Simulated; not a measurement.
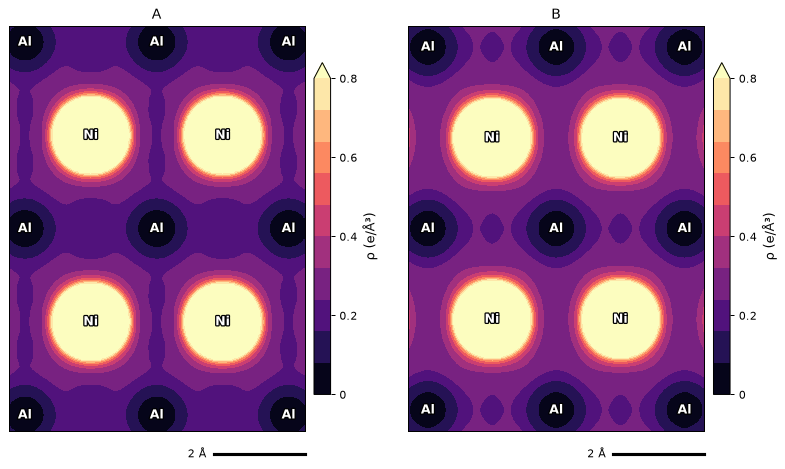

AlNi. The valence electron density of two cells that differ in size, on the (11̄0) plane of each (indices in the axes of the calculation cell), at one length scale and on one colour scale: A has 12.2 Å³ an atom and B 11.2.

Theory: DFT, PBE, PAW with the program's default frozen-core files, scalar-relativistic.

The density is the valence pseudo-density of a PAW calculation; it isn't the true density close to the nuclei.

The larger cell:

```yaml
crystal:
  lattice:
    - [2.90008, 0.00000, 0.00000]
    - [0.00000, 2.90008, 0.00000]
    - [0.00000, 0.00000, 2.90008]
  atoms:
    - { symbol: Al, position: [0.00000, 0.00000, 0.00000] }
    - { symbol: Ni, position: [0.50000, 0.50000, 0.50000] }
```

The smaller cell: a = 2.823 Å, b = 2.823 Å, c = 2.823 Å, α = 90.00°, β = 90.00°, γ = 90.00°.

Q: What changes from the larger cell to the smaller?

A: From the larger cell to the smaller, the shortest Al–Ni contact goes from 2.51 to 2.44 Å, and the density at its midpoint from 0.29 to 0.33 e/Å³; the pressure goes from −1.2 to 14 GPa.

Timing: of two timed runs behind this (inputs of 2 atoms), the shorter took 6.3 s of wall time and the longer 6.6 s, on one thread of Intel Xeon Platinum 8488C (Sapphire Rapids). The hosts were shared, so the times are rough. The program was a development build.
